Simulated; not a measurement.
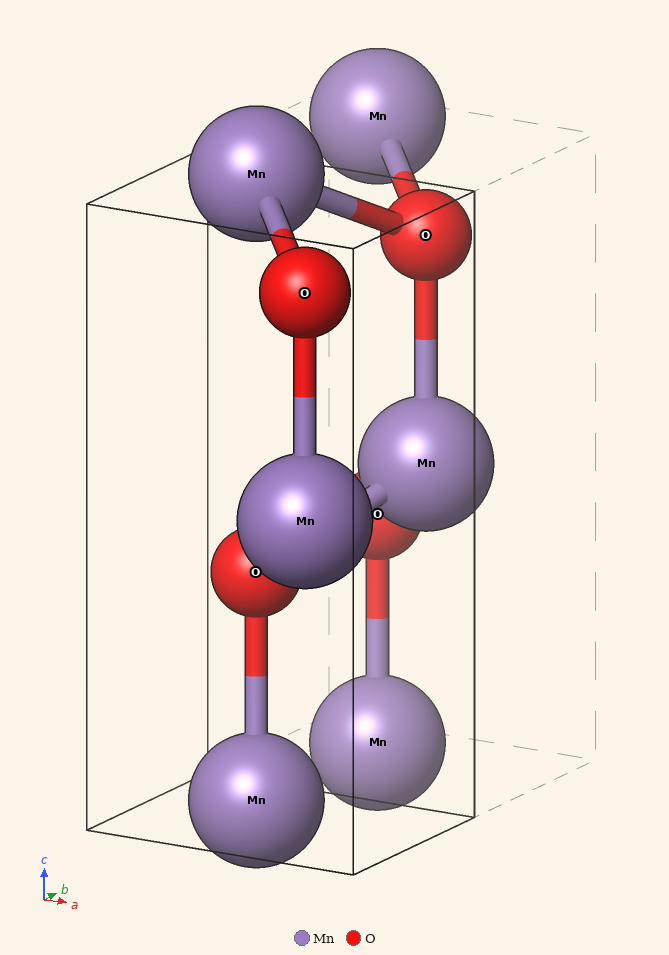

Shown here is a ball-and-stick view of the crystal, taken slightly off an axis. One conventional unit cell is drawn solid; the view covers 1×2×1 cells. Cell: a = 3.372 Å, b = 3.372 Å, c = 5.386 Å, α = 90.00°, β = 90.00°, γ = 120.00°.

- The formula is MnO.
- It is primitive hexagonal, space group P6_3mc (No. 186).
- This arrangement goes by the name wurtzite.
- Cell content: 2 Mn, 2 O, that is 2 formula units.
- Each Mn has four O in a tetrahedral arrangement at about 2.0 to 2.1 Å. About every O there are four Mn in a tetrahedral arrangement at about 2.0 to 2.1 Å.
- The bonds build a three-dimensional framework.

It goes back to a structure as deposited in the Crystallography Open Database. Earlier steps of the study may have refined or changed the cell and positions. A calculation with the program used it as input.

At this level of theory the cell isn't at rest (compressed, at 6 GPa), so its distances can differ from those at equilibrium, the more so the softer the solid.

Run time: the PBE single point behind this (4 atoms in its input) took 7.8 s (wall time) on one thread (processor not recorded). The command was `dft run input.yaml --threads 1 --pin off --max-ram 1331MiB --backend cpu --events-out ev --progress --plain --runs-dir out`. The program was a development build.
